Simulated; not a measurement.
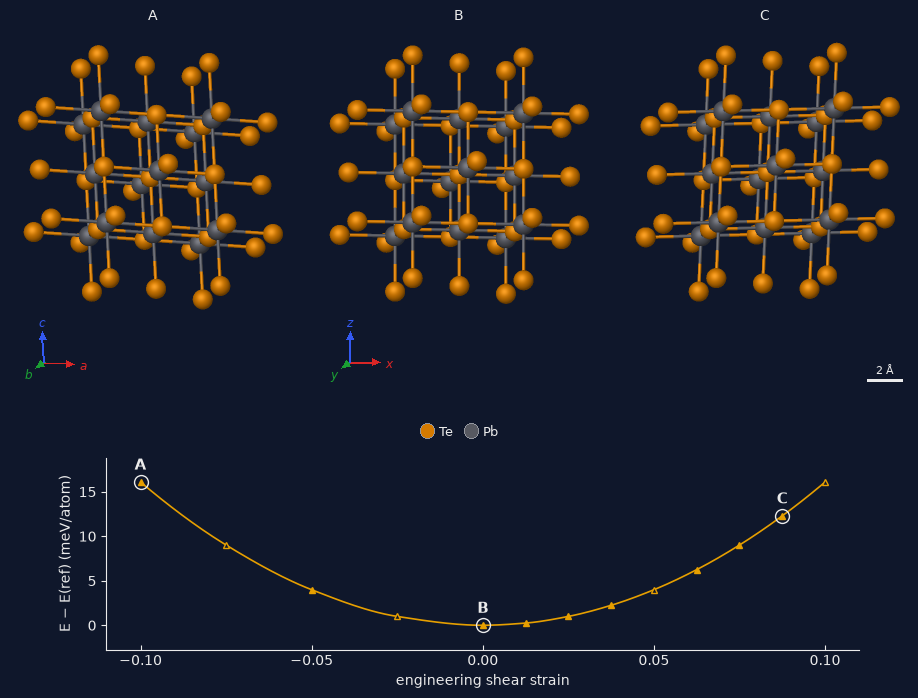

Crystalline TePb (Fm-3m): the cell is strained in shear in the xz plane, with the atoms kept at their fractional coordinates. x, y and z are the Cartesian axes of the input. The lettered frames are marked on the plot. Hollow markers are points alike by symmetry, not computed again. The picture is a ball-and-stick view of the conventional cell (4 times the calculation's cell), seen along the b axis, with a slight tilt. Lengths and directions refer to the drawn axes.

These are results of DFT PBE, scalar-relativistic, plane waves, PAW, not measurements. Set-up: plane-wave cutoff 420 eV; k-point mesh 8 × 8 × 8; occupations gaussian; smearing width 0.05 eV; no spin polarisation. Energies (free energies at the smearing named) are counted from the cell as listed in its source, which wasn't relaxed.

### Describe the profile.

The lowest computed point lies at the strain 0.00 (0.0 meV/atom). At the ends of the scan the energy is 16.1 meV/atom (−0.10) and 16.1 meV/atom (0.10). The unrelaxed reference is under a pressure of 2.3 GPa. The distortion takes the space group from Fm-3m to Immm. At the strain −0.10 the cell of the drawing goes a 6.454 → 6.462 Å, c 6.454 → 6.462 Å, β 90.0° → 95.7°.

The computed points:

```csv
engineering shear strain,E − E(ref) (meV/atom)
−0.1000,16.1
−0.0750,9.0
−0.0500,4.0
−0.0250,1.0
0.0000,0.0
0.0125,0.2
0.0250,1.0
0.0375,2.2
0.0500,4.0
0.0625,6.2
0.0750,9.0
0.0875,12.3
0.1000,16.1
```

Points that are alike by symmetry were computed once.

Cost: 9 of the runs behind this (PBE single point; inputs of 2 atoms) took 1.8 to 3.5 s of wall time each (median 2 s), on one thread of AMD EPYC 9R45 (Zen 5) or Arm Neoverse V1. Launch command: `dft run input.yaml --threads 1 --pin off --max-ram 2560MiB --backend cpu --events-out ev --progress --plain --runs-dir out`. The hosts were shared with other jobs. The program was a development build.
